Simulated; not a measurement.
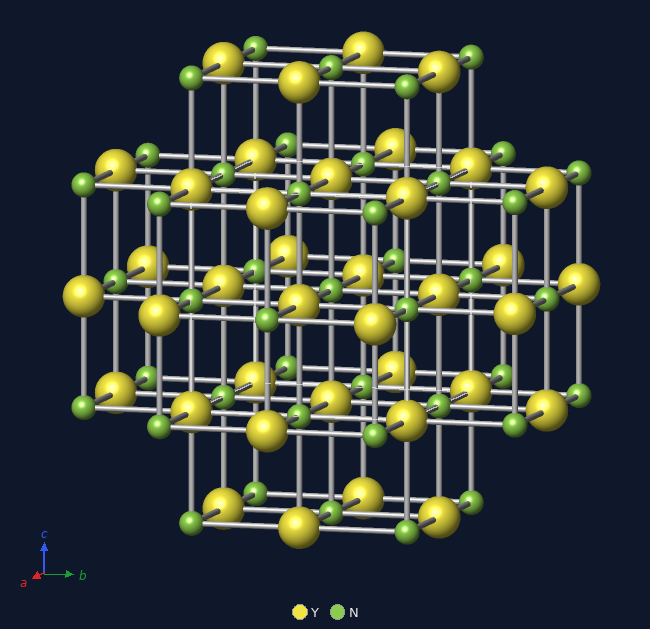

Shown here is a ball-and-stick view of the crystal, taken slightly off an axis. Lines trace the edges of the conventional unit cell. Atoms of adjacent cells appear where they bond to atoms in the box.

Edges and angles: a = 4.90 Å, b = 4.90 Å, c = 4.90 Å, α = 90.00°, β = 90.00°, γ = 90.00°.

The composition is YN.

**Which of the Bravais lattices applies?**

Face-centred cubic.

**Which of the 230 space groups is it?**

Fm-3m (No. 225), with Y on 4a and N on 4b.

**To which atoms is each N bonded?**

Each N has six Y in an octahedral arrangement at about 2.4 Å.

**How do the bonded atoms link up through the crystal?**

The bonds build a three-dimensional framework.

The cell started as a structure as deposited in the Crystallography Open Database. Earlier steps of the study may have refined or changed the cell and positions. It was the input of a calculation with the program.

Run time: a run of the HSE06 single point behind this (2 atoms in its input) needed 5.3 s of wall time on 4 threads of Arm Neoverse N1, with a peak memory of 0.48 GiB. The host was shared, and the program was a development build.
